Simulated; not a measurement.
A periodic structure is given below.

```xyz
5
Lattice="3.9177 0.0000 0.0000 0.0000 3.9177 0.0000 0.0000 0.0000 4.0940" Properties=species:S:1:pos:R:3 pbc="T T T"
Sr    0.0000    0.0000    0.0000
Ti    1.9589    1.9589    2.0470
O     1.9589    0.0000    2.0470
O     1.9589    1.9589    0.0000
O     0.0000    1.9589    2.0470
```

Question: Summarise the structure in words.

Answer: Formula: SrTiO3. It is primitive tetragonal, space group P4/mmm (No. 123). With Z = 1, the cell contains 1 Sr, 1 Ti, 3 O. The polyhedra are TiO6 octahedra; they share corners. Sr is coordinated by twelve O in a cuboctahedral arrangement at 2.77 to 2.83 Å. Each Ti atom is coordinated by six O in an octahedral arrangement at 1.96 to 2.05 Å. The coordination shell of O holds four Sr and two Ti in a distorted octahedral arrangement (2.77 to 2.83 Å to Sr, 1.96 to 2.05 Å to Ti). The bonds build a three-dimensional framework.

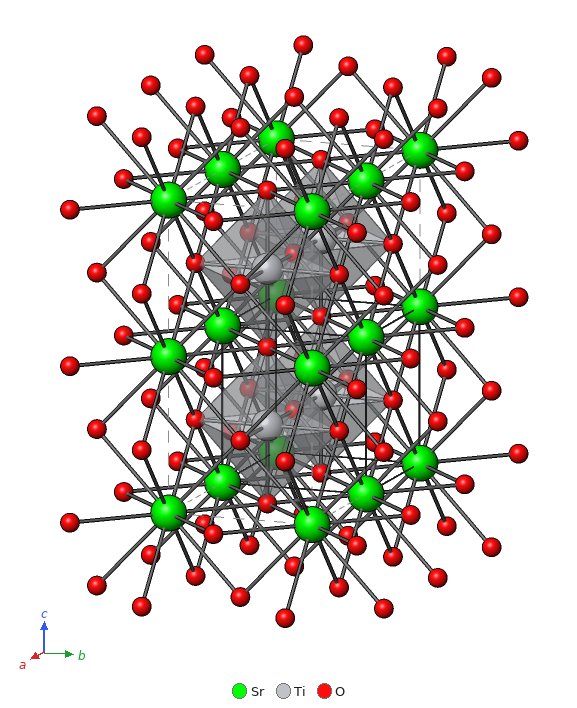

Figure: polyhedral view slightly off an axis. The solid box is one conventional unit cell, and 2×1×2 cells are shown. Some atoms of the next cells are drawn as well.

Origin of the cell: a structure listed in the Materials Project. Later steps of the study changed the cell or its atoms. It went into a calculation with the program.

At this level of theory the cell isn't at rest (stretched, at -7 GPa), so its distances can differ from those at equilibrium, the more so the softer the solid.

Cost: the r2SCAN+U single point behind this (5 atoms in its input) took 29 s of wall time on one thread of Intel Xeon at 2.5 GHz (Skylake/Cascade Lake), with a peak memory of 0.57 GiB. The command was `dft run input.yaml --threads 1 --pin off --max-ram 2560MiB --backend cpu --events-out ev --progress --plain --runs-dir out`. The host was shared, so the time is rough. The program was a development build.
